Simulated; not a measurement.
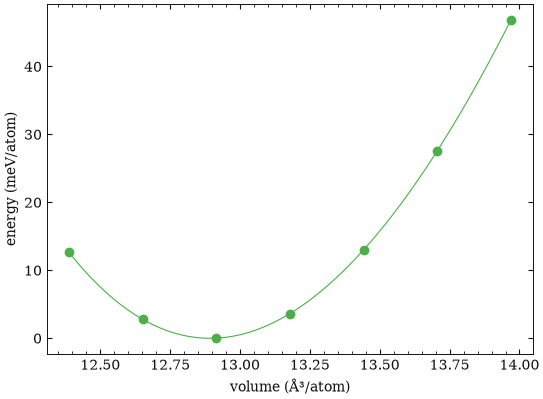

The picture above shows the energy against volume for TiFe, space group Pm-3m (No. 221).

Cell as given: a = 2.976 Å, b = 2.976 Å, c = 2.976 Å, α = 90.00°, β = 90.00°, γ = 90.00°; 2 atoms.

How it was computed, with an electronic-structure code: plane-wave DFT, collinear spins; energies at scaled volumes of the given cell, shape and fractions fixed, counted from the fit's minimum, third-order Birch-Murnaghan fit. Level: PBE, collinear spin.

k mesh 9×9×9; occupations Fermi–Dirac; smearing width 0.05 eV; potentials built-in PAW; wave cutoff 420 eV; density cutoff 1680 eV.

Give the values behind the plot as a table.

| volume (Å³/atom) | energy (meV/atom) |
| --- | --- |
| 12.39 | 12.67 |
| 12.65 | 2.80 |
| 12.91 | 0.02 |
| 13.18 | 3.63 |
| 13.44 | 13.00 |
| 13.71 | 27.56 |
| 13.97 | 46.82 |

A run of the PBE equation of state behind this (2 atoms in its input) took 69 s on one thread of Intel Xeon at 2.3 GHz. The host was shared with other jobs. The program was a development build.
